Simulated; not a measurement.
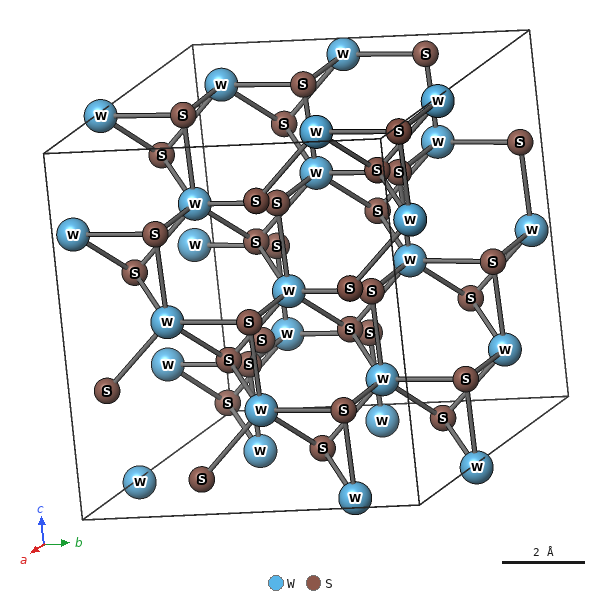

A ball-and-stick rendering, viewed slightly off an axis. The wireframe shows the supercell. The host is WS2, in a cell of 48 sites, and the cell carries a charge of -1.

### Name the defect and give its surroundings.

An interstitial sulfur atom. It is bonded to one S at about 2.0 Å. Some metal-metal contacts may not be counted.

Level of theory and settings: unnamed code, DFT PBE, scalar-relativistic, plane waves, PAW, a 420 eV plane-wave basis, k-point mesh 2×2×2, Gaussian smearing of 0.01 eV, collinear spins.

### Is there a net spin in the supercell?

Yes, a net moment of 1.0 μB per cell in this solution.

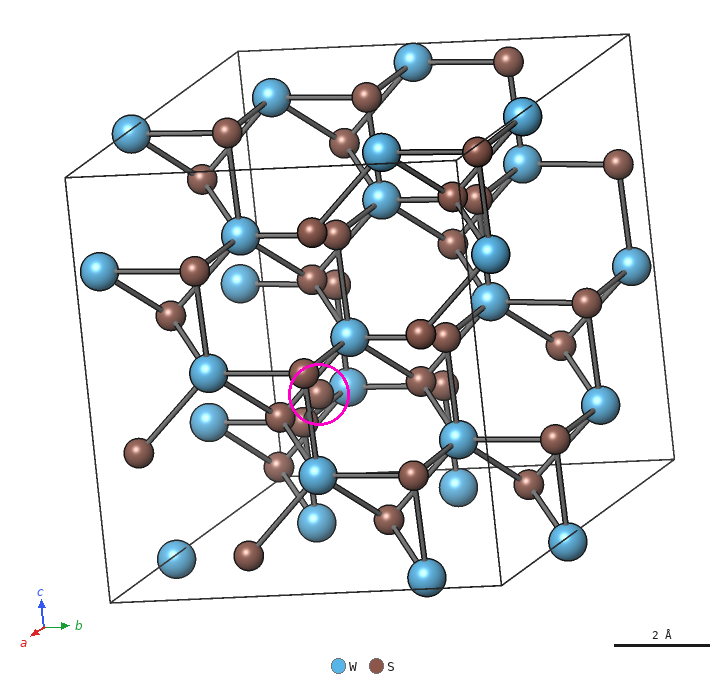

The same cell with a ring at the defect's site.

The atoms were relaxed in the host's cell with DFT PBE, scalar-relativistic, plane waves, PAW.
